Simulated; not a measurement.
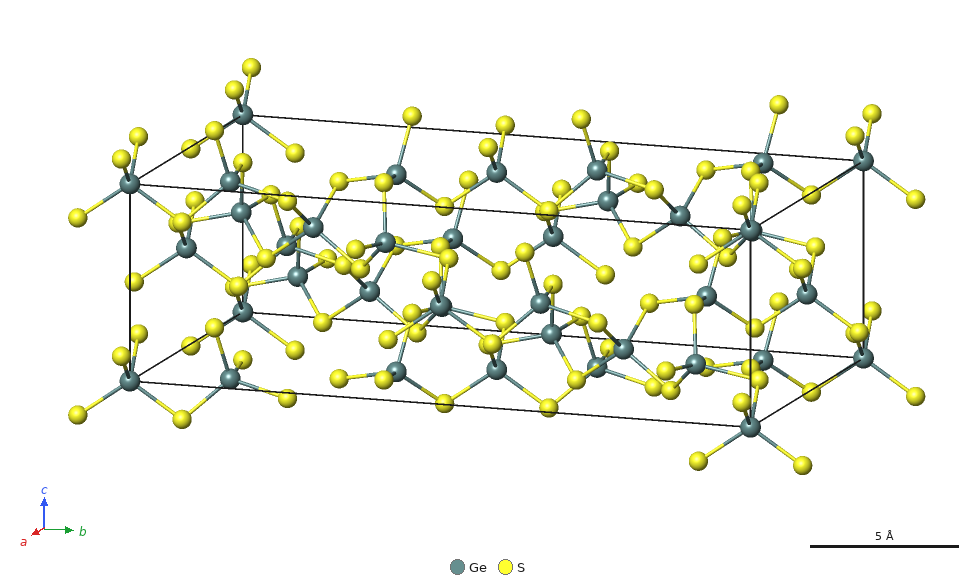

An orthographic ball-and-stick view of the structure, slightly off an axis. The edges of the conventional unit cell are marked. Some atoms of the next cells are drawn as well.

The composition is GeS$_{2}$.

How is S coordinated?

Each S has two Ge in a bent arrangement at about 2.1 to 2.2 Å.

What surrounds each Ge atom?

Each Ge has four S in a distorted tetrahedral arrangement at about 2.1 to 2.2 Å.

In how many dimensions do the bonds extend?

The bonds build a three-dimensional framework.

The starting point was a structure as deposited in the Crystallography Open Database. Earlier steps of the study may have refined or changed the cell and positions. It went into a calculation with the program.

At this level of theory the cell isn't at rest (compressed, at 8 GPa and force components up to 3.2 eV/Å), so its distances can differ from those at equilibrium, the more so the softer the solid.

Time and hardware: the PBE single point behind this (18 atoms in its input) took 16 s on 4 threads of Intel Xeon at 2.7 GHz, with a peak memory of 1.5 GiB. The host was shared with other jobs. The program was a development build.
